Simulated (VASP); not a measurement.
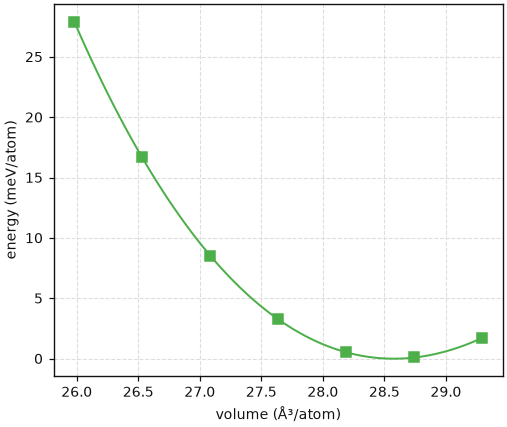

The figure shows the energy against volume for CaCd, space group Pm-3m (No. 221).

Cell as given: a = 3.809 Å, b = 3.809 Å, c = 3.809 Å, α = 90.00°, β = 90.00°, γ = 90.00°; 2 atoms.

Calculation (VASP 6.6.1): plane-wave DFT, no spin polarisation; energies at scaled volumes of the given cell, shape and fractions fixed, counted from the fit's minimum, third-order Birch-Murnaghan fit. Level: PBE.

- k mesh: 7×7×7
- occupations: Fermi–Dirac
- smearing width: 0.05 eV
- potentials: VASP PAW PBE potentials, recommended
- wave cutoff: 520 eV

This calculation gives: equilibrium volume 28.58 Å³/atom and bulk modulus 31.9 GPa.

Now Cd is replaced by In on all its sites, which gives CaIn in the same structure. What happens?

The equilibrium volume rises from 28.58 to 28.87 Å³/atom (+1.0 %) and the bulk modulus rises from 31.9 to 34.9 GPa (+9.4 %).

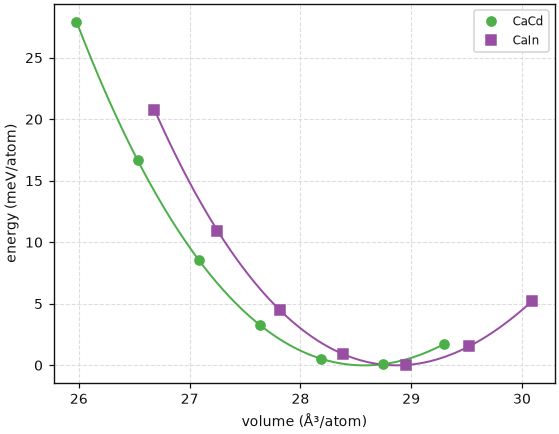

The two results together.

V0 and the bulk modulus come from third-order Birch–Murnaghan fits.

Wall time of the runs with 2 atoms in the input: PBE single point (2 runs), 16 to 17 s each; PBE equation of state (14 runs), 12 s to 2.9 min each. They ran on one MPI rank of Intel Xeon Platinum 8375C (Ice Lake) or Intel Xeon Platinum 8488C (Sapphire Rapids). This isn't a like-for-like benchmark. The hosts were shared with other jobs, which can slow a run.
